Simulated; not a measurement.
Input file:

```
crystal:
  lattice:
    - [3.7244993001, 2.1503406735, 3.295]
    - [-3.7244993001, 2.1503406735, 3.295]
    - [0.0, -4.300681347, 3.295]
  atoms:
    - { symbol: In, position: [0.2755, 0.2755, 0.2755] }
    - { symbol: In, position: [0.7245, 0.7245, 0.7245] }
    - { symbol: P, position: [0.7963, 0.2414, 0.7963] }
    - { symbol: P, position: [0.7963, 0.7963, 0.2414] }
    - { symbol: P, position: [0.2414, 0.7963, 0.7963] }
    - { symbol: P, position: [0.2037, 0.7586, 0.2037] }
    - { symbol: P, position: [0.7586, 0.2037, 0.2037] }
    - { symbol: P, position: [0.2037, 0.2037, 0.7586] }
basis:
  ecutwfc: 420
kpoints:
  mp_grid: { grid: [6, 6, 6] }
hamiltonian:
  xc: lda
scf:
  occupations: { method: gaussian, width: 0.1 }
output:
  forces: true
  stress: true
  eigenvalues: true
  write_density: true
  write_potential: true
  elf: true
  volumetric_format: npy
relax:
  adjacent_minimum: "off"
  f_tol: 0.005
  max_steps: 80
  cell: { stress_tol: 0.05 }
```

Launched as:

```sh
dft run input.yaml --threads 4 --pin off --max-ram 12288MiB --backend cpu --events-out ev --progress --plain --runs-dir out
```

Below, planes, directions and counts refer to the conventional cell (a = 7.38 Å, b = 7.38 Å, c = 9.74 Å, α = 90.00°, β = 90.00°, γ = 120.00°).

The fields are those of the run's last geometry, not of the input's.

Space group R-3m.

Computed with an electronic-structure code, DFT LDA, scalar-relativistic, plane waves, PAW.

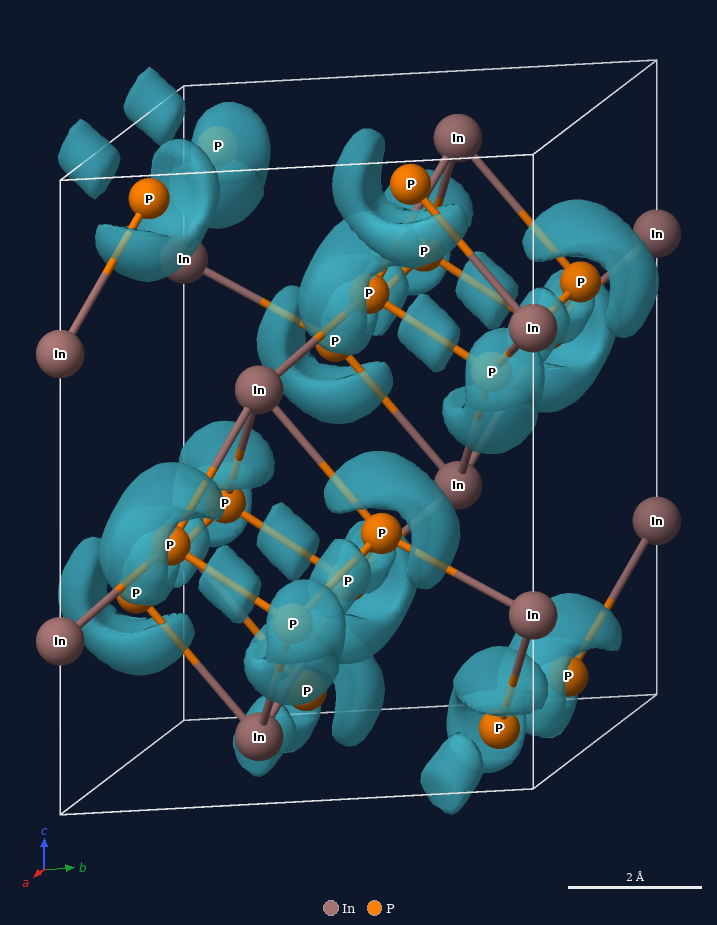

InP$_{3}$. Isosurface of the ELF at 0.8 (cyan), seen slightly off an axis. Core shells and regions of very low density are left out. Sticks mark near contacts.

In a PAW calculation such maps are meaningful between the atoms, not at the nuclei.

> Where are the electrons localised?

At this value the surface marks out 18 regions between bonded P–P atoms and 18 regions wrapped around P (the valence shell of each), counted in one cell of 24 atoms. Regions shared between cells count once.

Values along some short contacts:
P–P (2.20 Å): the ELF peaks at about 0.90 between the atoms. In–P (2.61 Å): the ELF peaks at about 0.90 in the valence shell of P, 0.8 Å from its nucleus, and is about 0.55 at the midpoint.
